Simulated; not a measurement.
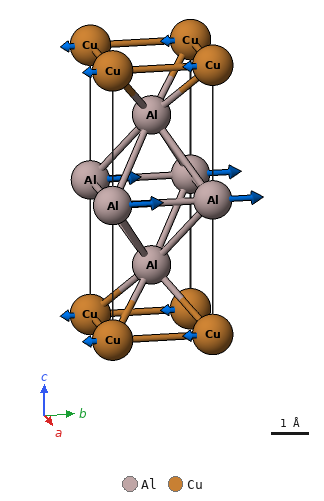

The lowest optical mode of a crystal of Al3Cu, space group P4/mmm (No. 123), at the zone centre. The blue arrows give the relative displacements of the atoms. Style: ball-and-stick. Shown: the cell of the calculation, slightly off an axis.

Theory: DFT PBEsol, scalar-relativistic, plane waves, PAW.

Input
```yaml
crystal:
  lattice:
    - [2.7859707299, 0.0, 0.0]
    - [0.0, 2.7859707299, 0.0]
    - [0.0, 0.0, 7.5697807158]
  atoms:
    - { symbol: Al, position: [0.0, 0.0, 0.5] }
    - { symbol: Al, position: [0.5, 0.5, 0.2213906884] }
    - { symbol: Al, position: [0.5, 0.5, 0.7786093116] }
    - { symbol: Cu, position: [0.0, 0.0, 0.0] }
basis:
  ecutwfc: 420
kpoints:
  mp_grid: { grid: [16, 16, 6] }
hamiltonian:
  xc: pbesol
scf:
  occupations: { method: fermi_dirac, width: 0.15 }
output:
  eigenvalues: true
phonons:
  method: dfpt
  eigenvectors: true
```

Run as
```bash
dft run input.yaml --threads 1 --pin off --max-ram 3072MiB --backend cpu --events-out ev --progress --plain --runs-dir out
```

The frequencies depend somewhat on the k-mesh and the smearing.

Is this crystal at a minimum with respect to the drawn distortion?

Yes: this softest mode has a real frequency, and so have all others here. That speaks for this wave vector alone: the rest of the zone isn't judged here. This is the E_u mode (doubly degenerate; one member of the set is drawn) at 97 cm⁻¹, the lowest optical level, infrared-active by symmetry. The Al (2h) atoms hardly move; the Al (1b) sublattice moves against the Cu sublattice, along b; the kinetic energy is shared as Al 72 %, Cu 28 %. In this calculation the crystal has no gap, so free carriers would screen its infrared response.

A run of the PBEsol phonon calculation behind this took 2.4 min of wall time on one thread of Intel Xeon Platinum 8488C (Sapphire Rapids), with a peak memory of 1.4 GiB. The host was shared with other jobs. The program was a development build.
